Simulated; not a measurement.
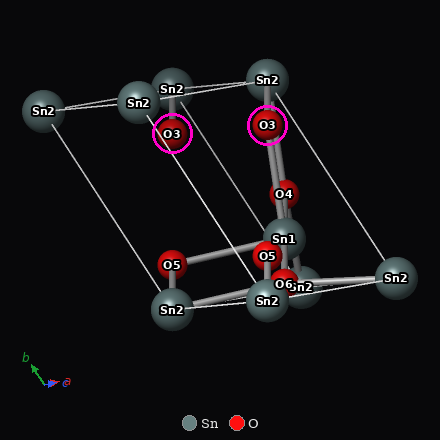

The system is SnO₂ (I4_1/amd, No. 141; 6 atoms in the cell); the picture shows the reference structure. One atom moved over a plane, all else fixed (x along [1 0 0], y along [0 1 0], z along [0 0 1] of the conventional cell). Coordinates scanned: (1) shift of O3 along y; (2) shift of O3 along z. Nothing is relaxed (all other atoms fixed). The scan uses a 7 × 7 grid; 27 points were computed and 21 follow by symmetry. At 1 point there is no value (left out of the scan, as a rule where atoms come close). Points are written as (first, second). All energies are given in eV per cell relative to the lowest grid point. The band gap closes in part of the range. All numbers below come from an electronic-structure code, DFT PBEsol, scalar-relativistic, plane waves, PAW. Settings: cutoff 420 eV, k-mesh 10×10×10, gaussian smearing 0.05 eV, no spin polarisation.

Its coordinates:

```yaml
crystal:
  lattice:
    - [-2.00550, 2.00550, 5.12274]
    - [2.00550, -2.00550, 5.12274]
    - [2.00550, 2.00550, -5.12274]
  atoms:
    - { symbol: Sn, position: [0.75000, 0.25000, 0.50000] }
    - { symbol: Sn, position: [0.00000, 0.00000, 0.00000] }
    - { symbol: O, position: [0.79708, 0.79708, 0.00000] }
    - { symbol: O, position: [0.95292, 0.45292, 0.50000] }
    - { symbol: O, position: [0.20292, 0.20292, 0.00000] }
    - { symbol: O, position: [0.54708, 0.04708, 0.50000] }
```

The input of one point:

```yaml
crystal:
  lattice:
    - [-2.0054999738, 2.0054999738, 5.122744688]
    - [2.0054999738, -2.0054999738, 5.122744688]
    - [2.0054999738, 2.0054999738, -5.122744688]
  atoms:
    - { symbol: Sn, position: [0.75, 0.25, 0.5] }
    - { symbol: Sn, position: [0.0, 0.0, 0.0] }
    - { symbol: O, position: [0.7970812214, 0.7970812214, 0.0] }
    - { symbol: O, position: [0.9529187786, 0.4529187786, 0.5] }
    - { symbol: O, position: [0.2029187786, 0.2029187786, 0.0] }
    - { symbol: O, position: [0.5470812214, 0.0470812214, 0.5] }
basis:
  ecutwfc: 420
kpoints:
  mp_grid: { grid: [10, 10, 10] }
hamiltonian:
  xc: pbesol
  pseudopotentials: { kind: paw, paw: { folder: soft_1 } }
scf:
  occupations: { method: gaussian, width: 0.05 }
output:
  forces: true
  stress: true
  eigenvalues: true
  write_density: true
  write_potential: true
  elf: true
  volumetric_format: npy
```

Range: shift of O3 along y from −0.87 to 0.87 Å; shift of O3 along z from −0.87 to 0.87 Å.

**Predict the map.**

The lowest grid point is at (0.00 Å, 0.00 Å). It is the only kind of minimum in the scanned range. The highest grid point, (−0.29 Å, 0.87 Å), lies 22.5 eV above the lowest. Near the minimum the curvatures are about 2.5 and 14 eV/Å² along the soft and the stiff direction.

| shift of O3 along z ↓, shift of O3 along y → | −0.87 | −0.58 | −0.29 | 0.00 | 0.29 | 0.58 | 0.87 |
| --- | --- | --- | --- | --- | --- | --- | --- |
| 0.87 | 9.2 | 15.3 | 22.5 | – | 22.5 | 15.3 | 9.2 |
| 0.58 | 3.4 | 4.4 | 5.8 | 6.5 | 5.8 | 4.4 | 3.4 |
| 0.29 | 1.5 | 1.1 | 0.9 | 1.0 | 0.9 | 1.1 | 1.5 |
| 0.00 | 1.3 | 0.5 | 0.1 | 0.0 | 0.1 | 0.5 | 1.3 |
| −0.29 | 1.8 | 0.9 | 0.5 | 0.4 | 0.5 | 0.9 | 1.8 |
| −0.58 | 2.4 | 1.6 | 1.2 | 1.1 | 1.2 | 1.6 | 2.4 |
| −0.87 | 3.3 | 2.5 | 2.0 | 1.9 | 2.0 | 2.5 | 3.3 |

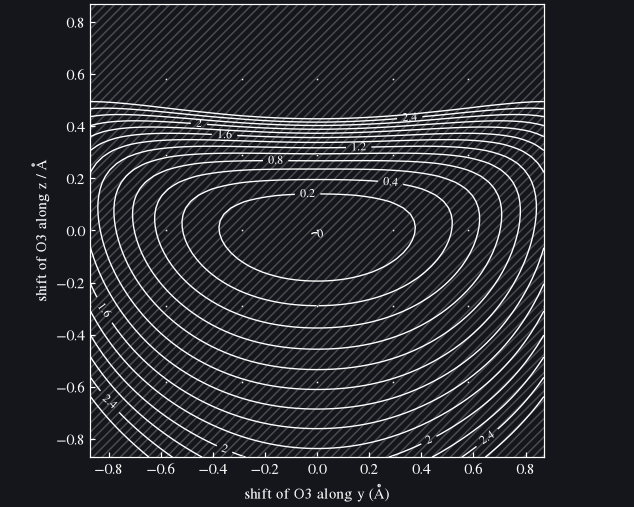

Drawn: contour lines labelled in eV (none above 2.6), dots at the grid points, hatched blanks where no value was computed. Between grid points the surface is interpolated.

Each point was launched as `dft run input.yaml --threads 2 --pin off --max-ram 4096MiB --backend cpu --events-out ev --progress --plain --runs-dir out`. Time for the 27 points that were run: 37 min on 2 threads of Arm Neoverse N1 (shared host).
